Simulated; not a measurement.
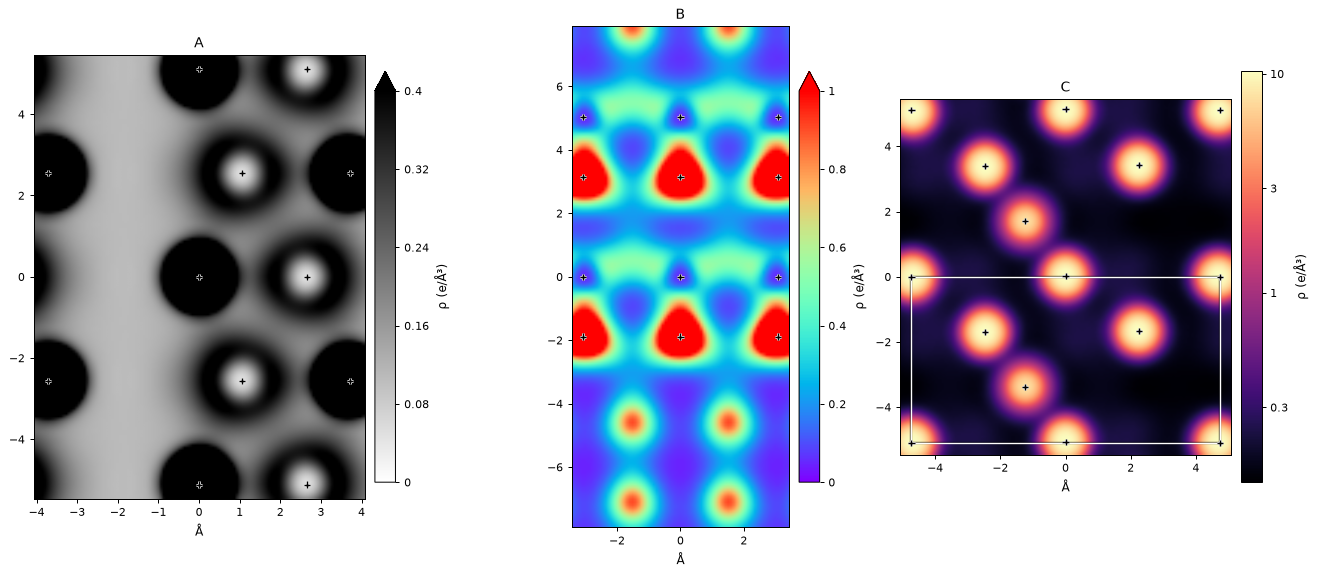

The valence electron density of 3 systems, each on a plane through atoms (crosses mark nuclei in the plane).

These are results of an electronic-structure code, DFT, PBE, plane-wave PAW, default files, scalar-relativistic, frozen cores, not measurements.

System 1: SiC, the (010) plane of the conventional cell. Space group P6₃mc; a structure from a database of computed crystals, not necessarily the ambient phase; computed pressure about 4 GPa in this cell.

```cif
data_structure
_symmetry_space_group_name_H-M 'P 1'
_symmetry_Int_Tables_number 1
_cell_length_a 3.0766
_cell_length_b 3.0766
_cell_length_c 15.0981
_cell_angle_alpha 90.000
_cell_angle_beta 90.000
_cell_angle_gamma 120.000
_cell_volume 123.77
loop_
_atom_site_label
_atom_site_type_symbol
_atom_site_fract_x
_atom_site_fract_y
_atom_site_fract_z
_atom_site_occupancy
Si1 Si 0.33333 0.66667 0.83299 1
Si2 Si 0.66667 0.33333 0.33299 1
Si3 Si 0.66667 0.33333 0.66650 1
Si4 Si 0.33333 0.66667 0.16650 1
Si5 Si 0.00000 0.00000 0.49973 1
Si6 Si 0.00000 0.00000 0.99973 1
C1 C 0.00000 0.00000 0.87437 1
C2 C 0.00000 0.00000 0.37437 1
C3 C 0.33333 0.66667 0.70800 1
C4 C 0.66667 0.33333 0.20800 1
C5 C 0.66667 0.33333 0.54152 1
C6 C 0.33333 0.66667 0.04152 1
```

System 2: Ti₆O, the (11̄0) plane of the conventional cell. Space group P-31c; a structure from a database of computed crystals, not necessarily the ambient phase; computed without spin polarisation.

```
Ti O
1.0
     5.10530    0.00000    0.00000
    -2.55265    4.42132    0.00000
     0.00000    0.00000    9.45492
Ti O
12 2
Direct
  0.66819 0.66380 0.38118
  0.33181 0.99561 0.88118
  0.66380 0.99561 0.61882
  0.66380 0.66819 0.88118
  0.33620 0.33181 0.11882
  0.99561 0.33181 0.38118
  0.33620 0.00439 0.38118
  0.66819 0.00439 0.11882
  0.00439 0.33620 0.88118
  0.33181 0.33620 0.61882
  0.00439 0.66819 0.61882
  0.99561 0.66380 0.11882
  0.66667 0.33333 0.25000
  0.33333 0.66667 0.75000
```

System 3: Ti₅Si₃, the (010) plane of the conventional cell. Space group P6₃/mcm; a structure from a database of computed crystals, not necessarily the ambient phase; computed without spin polarisation.

```
Ti Si
1.0
     7.44708    0.00000    0.00000
    -3.72354    6.44936    0.00000
     0.00000    0.00000    5.11502
Ti Si
10 6
Direct
  0.33333 0.66667 0.00000
  0.66667 0.33333 0.50000
  0.66667 0.33333 0.00000
  0.33333 0.66667 0.50000
  0.25033 0.00000 0.25000
  0.25033 0.25033 0.75000
  0.00000 0.74967 0.75000
  0.00000 0.25033 0.25000
  0.74967 0.74967 0.25000
  0.74967 0.00000 0.75000
  0.60784 0.00000 0.25000
  0.60784 0.60784 0.75000
  0.00000 0.39216 0.75000
  0.00000 0.60784 0.25000
  0.39216 0.39216 0.25000
  0.39216 0.00000 0.75000
```

Q: Which map belongs to which system?

A: Panel A is system 3, Ti₅Si₃: the plane holds Ti and Si. Panel B is system 1, SiC: the plane holds Si and C. Si–C (1.89 Å): ρ is about 0.88 e/Å³ halfway. Panel C is system 2, Ti₆O: the plane holds Ti and O. Ti–O (2.09 Å): the density is about 0.47 e/Å³ at the midpoint.

Run times: 3 timed runs behind this (inputs of 12 to 16 atoms) took 14 to 61 s of wall time each, on one thread of Intel Xeon Platinum 8259CL (Skylake/Cascade Lake). Launch command: `dft run input.yaml --threads 1 --pin off --max-ram 3072MiB --backend cpu --events-out ev --progress --plain --runs-dir out`. The hosts were shared, and the program was a development build.
